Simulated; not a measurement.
```cif
data_structure
_symmetry_space_group_name_H-M 'P 1'
_symmetry_Int_Tables_number 1
_cell_length_a 5.5634
_cell_length_b 5.5634
_cell_length_c 5.5634
_cell_angle_alpha 83.294
_cell_angle_beta 83.294
_cell_angle_gamma 83.294
_cell_volume 168.92
loop_
_atom_site_label
_atom_site_type_symbol
_atom_site_fract_x
_atom_site_fract_y
_atom_site_fract_z
_atom_site_occupancy
Si1 Si 0.31395 0.64729 0.31395 1
C1 C 0.88091 0.54890 0.55445 1
C2 C 0.55445 0.21424 0.21557 1
C3 C 0.55445 0.54890 0.88091 1
C4 C 0.21557 0.21424 0.55445 1
C5 C 0.88091 0.88779 0.21557 1
C6 C 0.86544 0.19877 0.86544 1
C7 C 0.54058 0.87391 0.54058 1
C8 C 0.21557 0.88779 0.88091 1
C9 C 0.48532 0.45247 0.11913 1
C10 C 0.11913 0.45247 0.48532 1
C11 C 0.75693 0.09027 0.08998 1
C12 C 0.75693 0.42332 0.75693 1
C13 C 0.43853 0.10700 0.43853 1
C14 C 0.11913 0.81866 0.11913 1
C15 C 0.08998 0.09027 0.75693 1
C16 C 0.77367 0.77187 0.43853 1
C17 C 0.43853 0.77187 0.77367 1
```

Computed with DFT PBE+D3(BJ), scalar-relativistic, plane waves, PAW.

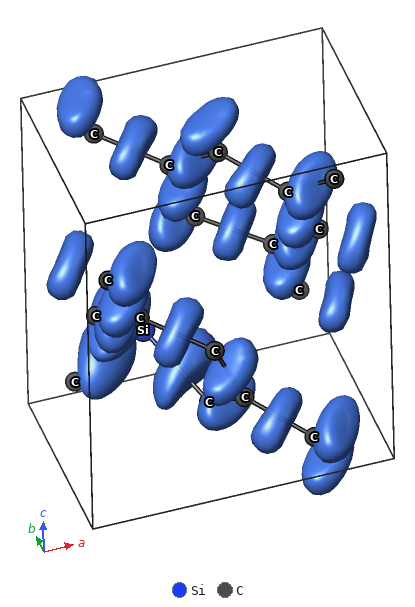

SiC$_{17}$ (cell with a defect). Isosurface of the ELF at 0.8 (blue), seen at an oblique angle. Only the valence region is drawn (cores and ρ < 0.01 e/Å³ removed). Sticks mark near contacts.

Core electrons are frozen (PAW), and the valence fields are smoothed inside the atomic spheres.

> What do the ELF domains correspond to?

At this value the surface marks out 24 regions between bonded C–C atoms and three regions between bonded C–Si atoms, counted in one cell of 18 atoms. Any copies at cell faces, edges or corners count once. Profiles from the grid: C–C (1.40 Å): the ELF peaks at about 0.95 between the atoms. Si–C (1.75 Å): the ELF peaks at about 0.95 between the atoms.

> Does the calculation make it a metal, or give it a gap?

It has no gap at the Fermi level at this level of theory.

Timing: a run of the PBE+D3(BJ) relaxation behind this (18 atoms in its input) took 2.4 min (wall time) on 4 threads of Intel Xeon Platinum 8124M (Skylake/Cascade Lake), with a peak memory of 0.73 GiB. The command was `dft run input.yaml --threads 4 --pin off --max-ram 10240MiB --backend cpu --events-out ev --progress --plain --runs-dir out`. The host was shared with other jobs. The program was a development build.
